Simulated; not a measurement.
## Electronic structure of CaF2 in real space

```
CELL_PARAMETERS angstrom
2.73125 -2.73125 0.00000
2.73125 2.73125 0.00000
0.00000 0.00000 5.68100
ATOMIC_POSITIONS crystal
Ca 0.00000 0.00000 0.00000
Ca 0.50000 0.50000 0.50000
F 0.00000 0.50000 0.25000
F 0.50000 0.00000 0.75000
F 0.50000 0.00000 0.25000
F 0.00000 0.50000 0.75000
```

Space group I4/mmm; changed on purpose from its base cell (strain +0.000 along x and y, +0.040 along z, atoms carried along).

The calculation used an electronic-structure code, DFT PBE, scalar-relativistic, plane waves, PAW.

In a PAW calculation such maps are meaningful between the atoms, not at the nuclei.

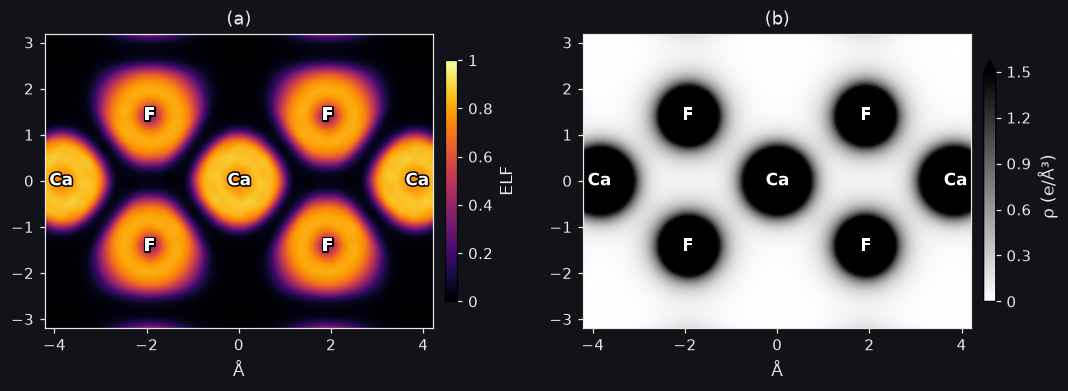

Figure 1. (a) ELF; (b) valence electron density on the (100) plane of the conventional cell.

Q: Read the bonding off the picture.

A: Atoms in the plane: Ca and F. Ca–F (2.40 Å): the density is about 0.21 e/Å³ at the midpoint; the ELF is about 0.05 at the midpoint (an ionic contact with no shared pair). Between the atoms the lowest density in this plane is 0.006 e/Å³. The features right at Ca lie inside the PAW spheres, where the map follows smoothed inner orbitals and isn't to be read closely.

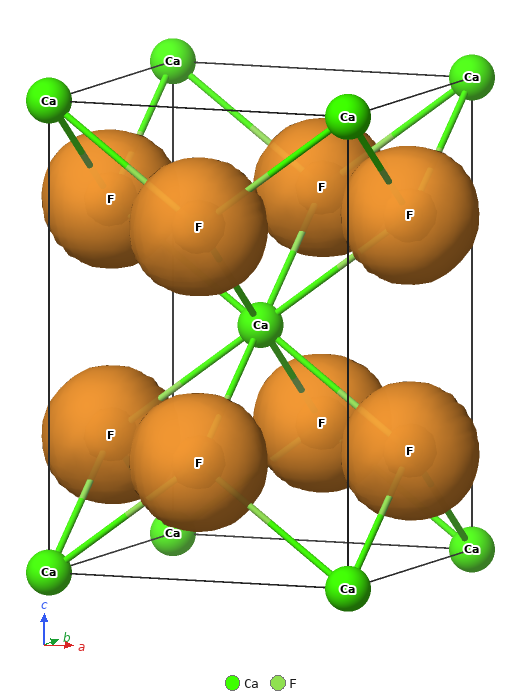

Figure 2. Isosurface of the electron localisation function at 0.7 (orange), seen slightly off an axis. Only the valence region is drawn (cores and ρ < 0.01 e/Å³ removed). Sticks mark near contacts.

Q: What do the ELF domains correspond to?

A: The surface consists of four regions wrapped around F (the valence shell of each), counted in one cell of 6 atoms. Regions shared between cells count once.

Q: Metal or insulator at this level of theory?

A: It is gapped, with a Kohn–Sham gap of 7.0 eV at the computed k-points (the band edges may lie off the mesh, which would make the gap smaller).

Run time: the PBE single point behind this (3 atoms in its input) took 2.7 s of wall time on one thread of Arm Neoverse V1, with a peak memory of 0.31 GiB. Command: `dft run input.yaml --threads 1 --pin off --max-ram 2560MiB --backend cpu --events-out ev --progress --plain --runs-dir out`. The host was shared, and the program was a development build.
